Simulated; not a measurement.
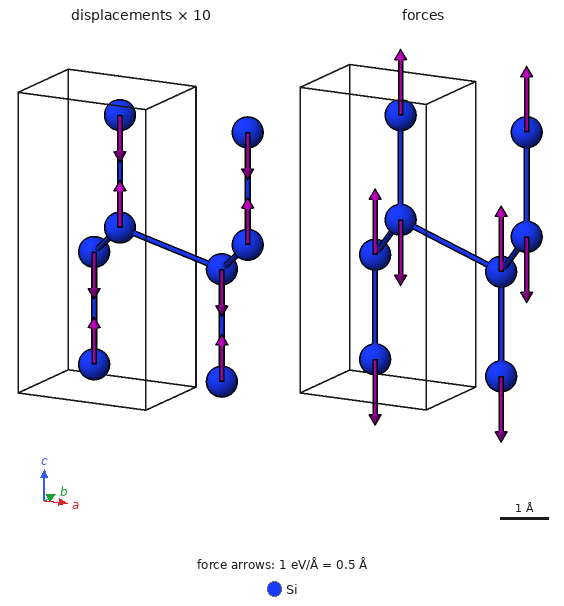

Left: a symmetric starting cell of Si, with purple arrows for the displacements applied to it (without the part that the change of the cell carries along). Right: the displaced structure with the computed forces. Besides, the cell is strained by +1.7 % along c and −1.3 % across it (volume −1.0 %). A ball-and-stick model of the cell of the calculation, repeated 2 × 1 × 1 with one cell outlined, seen slightly off an axis.

Computed with DFT PBEsol, scalar-relativistic, plane waves, PAW. Settings: plane-wave cutoff 420 eV; k-point mesh 12 × 12 × 6; occupations gaussian; smearing width 0.05 eV; no spin polarisation.

> Where do the forces point?

Atoms are displaced by 0.10 Å relative to the cell. No relaxation follows. The starting cell wasn't computed here and needn't be at equilibrium, so the pressure needn't be due to the change alone. Among the bonded contacts that change: Si–Si 2.368 → 2.204 Å, Si–Si 2.352 → 2.407 Å. The space group stays P6_3/mmc (No. 194). The pressure is 0.7 GPa (not all of it need come from the change, since the unchanged cell can be under pressure at this level too). The principal stresses (compression positive) are 6.5 GPa along c and −2.2 GPa across it. The largest forces, 2.8 eV/Å, act on 4 Si atoms of the calculation's cell. The forces point straight back along the displacements (cosine −1.00).

Run time: the PBEsol single point behind this (4 atoms in its input) took 9 s of wall time on one thread (processor not recorded). Command: `dft run input.yaml --threads 1 --pin off --max-ram 1331MiB --backend cpu --events-out ev --progress --plain --runs-dir out`. The program was a development build.
